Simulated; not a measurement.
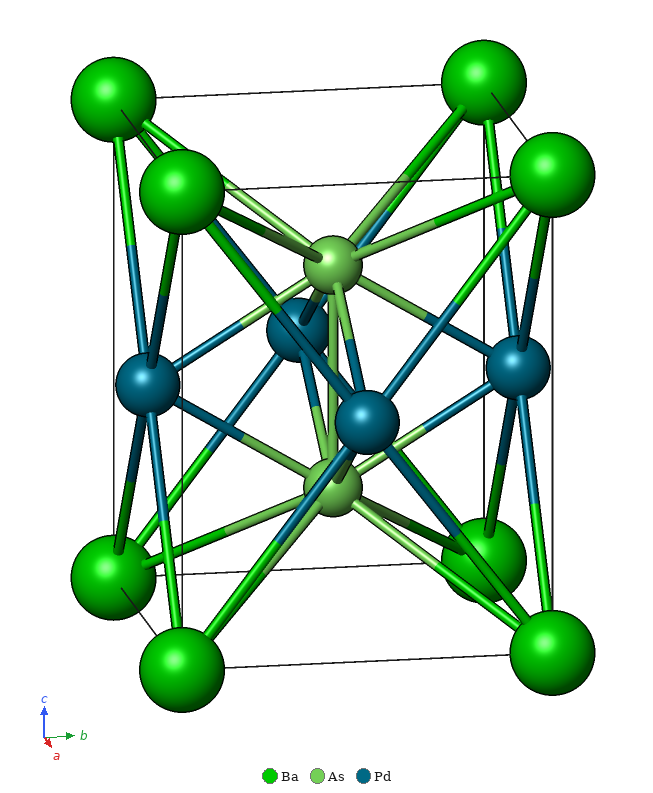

Shown here is a ball-and-stick view of the crystal, taken slightly off an axis. The conventional unit cell is drawn as a box.

BaAs₂Pd₂, space group P4/mmm (No. 123), a = 4.411 Å, b = 4.411 Å, c = 5.779 Å, α = 90.00°, β = 90.00°, γ = 90.00°. The model was built from a structure listed in the Materials Project. Earlier steps of the study may have refined or changed the cell and positions. It went into a calculation with the program.

This one geometry was computed with an electronic-structure code (DFT, plane waves, PAW) at four levels of theory: LDA, PBE, r2SCAN and PBE with spin-orbit coupling.

Which level gives the highest pressure at this volume, and what does that say about its equilibrium volume?

Answer. Highest: PBE (0.0 GPa) and PBE with spin-orbit coupling (0.0 GPa), which points to the largest equilibrium volume. Lowest, with the smallest volume: LDA (-6.6 GPa). Levels within 0.5 GPa of each other can't be told apart.

How does the band gap change with the level of theory?

Answer. All levels give a metal.

Collect the results in a table.

Answer.
| level | cutoff (eV) | k-mesh of the run's cell | gap (eV) | pressure (GPa) |
| --- | --- | --- | --- | --- |
| LDA | 420 | 8×8×6 | metal | -6.6 |
| PBE | 420 | 8×8×6 | metal | 0.0 |
| r2SCAN | 500 | 8×8×6 | metal | -1.5 |
| PBE with spin-orbit coupling | 420 | 8×8×6 | metal | 0.0 |

Gaps are taken on the k-mesh, the band path or extra points of each run.

Wall-clock times with 5 atoms in the input: PBE single point, 50 s on 2 threads; LDA single point, 1.8 min on one thread; r2SCAN single point, 2.8 min on one thread; PBE single point with spin-orbit coupling, 5 min on one thread. They ran on Arm Neoverse V1 (where recorded). Each time covers all that its run computed. Some hosts were shared with other jobs. The program was a development build.
